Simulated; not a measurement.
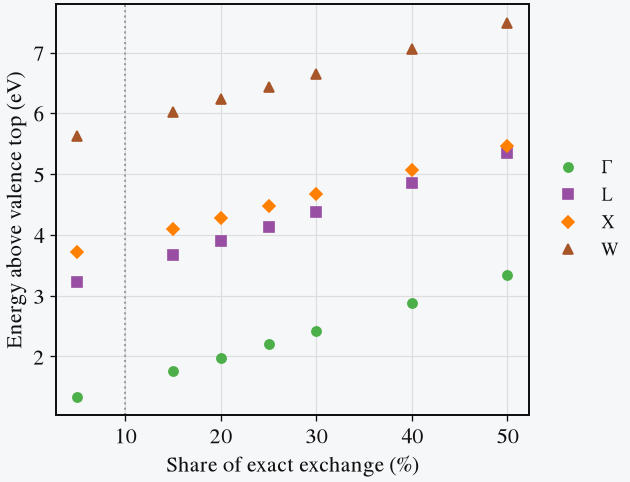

Lowest conduction level at each named k point, counted from the valence-band top at Γ. One run is left out (dotted line).

System: zincblende CdS, space group F-43m, 2 atoms in the primitive cell; cubic a = 5.833 Å. The share of short-range exact exchange is varied in a hybrid of HSE form (ω = 0.2 Å⁻¹). Method: built-in PAW, no spin polarisation, no spin-orbit coupling, 4×4×4 k mesh, 420 eV cutoff.

| exact exchange | Γ (eV) | L (eV) | X (eV) | W (eV) |
| --- | --- | --- | --- | --- |
| 5 % | 1.34 | 3.22 | 3.72 | 5.62 |
| 15 % | 1.76 | 3.67 | 4.10 | 6.03 |
| 20 % | 1.97 | 3.90 | 4.28 | 6.23 |
| 25 % | 2.20 | 4.14 | 4.48 | 6.44 |
| 30 % | 2.42 | 4.37 | 4.67 | 6.64 |
| 40 % | 2.88 | 4.85 | 5.06 | 7.06 |
| 50 % | 3.35 | 5.34 | 5.46 | 7.48 |

**Estimate the values at 10 %.**

Fits through the other points give 1.55 eV at Γ (a parabola), 3.45 eV at L (a parabola), 3.91 eV at X (a parabola) and 5.82 eV at W (a straight line). The run itself gives 1.55, 3.45, 3.91 and 5.82 eV, within 0.01 eV of the estimates.

The k mesh is coarse, so the values aren't converged, least of all with exact exchange. The PAW data sets were made with another functional. The usual form of CdS is wurtzite, though both occur. Shares of exact exchange of 40 % or more usually overstate gaps.

Run times: 8 timed runs behind this (inputs of 2 atoms) took 6.7 to 8.4 s of wall time each (median 7.3 s), on 2 threads of Arm Neoverse V2 or Intel Xeon 6975P-C (Granite Rapids). Launch command: `dft run input.yaml --threads 2 --pin off --max-ram 5632MiB --backend cpu --events-out ev --progress --plain --runs-dir out`. The hosts were shared with other jobs. The program was a development build.
